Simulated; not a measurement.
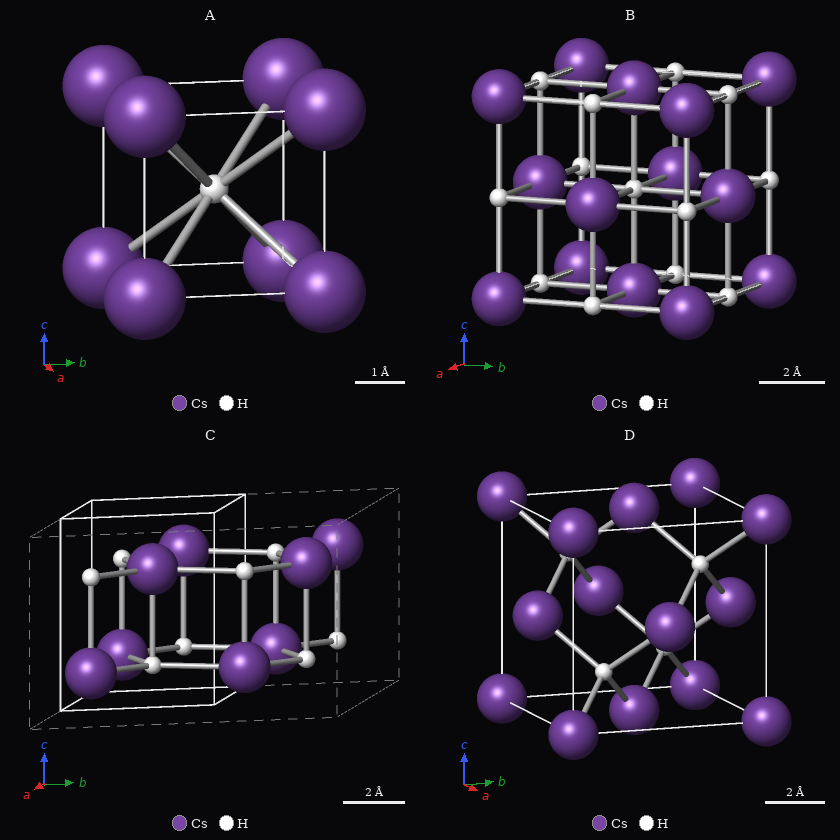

Four structures of CsH, each relaxed to rest (conventional cells in solid outline, small ones repeated, each panel with its own scale). Method: DFT, HSE06, plane waves, PAW, without spin polarisation.

Give the type and space group of each panel.

Answer. A: caesium chloride (CsCl, B2) type, Pm-3m; B: rock salt (NaCl type), Fm-3m; C: 4 atoms a cell on a primitive hexagonal lattice, P6_3/mmc; D: zinc blende (sphalerite type), F-43m.

Rank them by energy, lowest first.

Answer. B, then C (+32 meV/atom), A (+46 meV/atom) and D (+62 meV/atom), energies at zero smearing.

Collect the results in a table.

Answer.
| panel | structure | E − E(lowest) (meV/atom) | volume (Å³/atom) | gap (eV) |
| --- | --- | --- | --- | --- |
| B | Fm-3m | 0 | 32.4 | 3.26 |
| C | P6_3/mmc | 32 | 39.2 | 3.86 |
| A | Pm-3m | 46 | 28.2 | 3.58 |
| D | F-43m | 62 | 42.7 | 3.78 |

Some of these may be structure types tried for this composition rather than known phases, and the most stable form need not be among them. Gaps are taken on the k-mesh, the band path or extra points of each run.

Wall times: HSE06 relaxation (2 atoms), 30 s on 2 threads; HSE06 single point (3 runs, 2 to 4 atoms), 31 s to 1.8 min each on 2 to 4 threads. They ran on various Arm Neoverse and Intel Xeon processors (where recorded). The times give a sense of scale, and aren't a controlled comparison. Some hosts were shared with other jobs. The program was a development build.
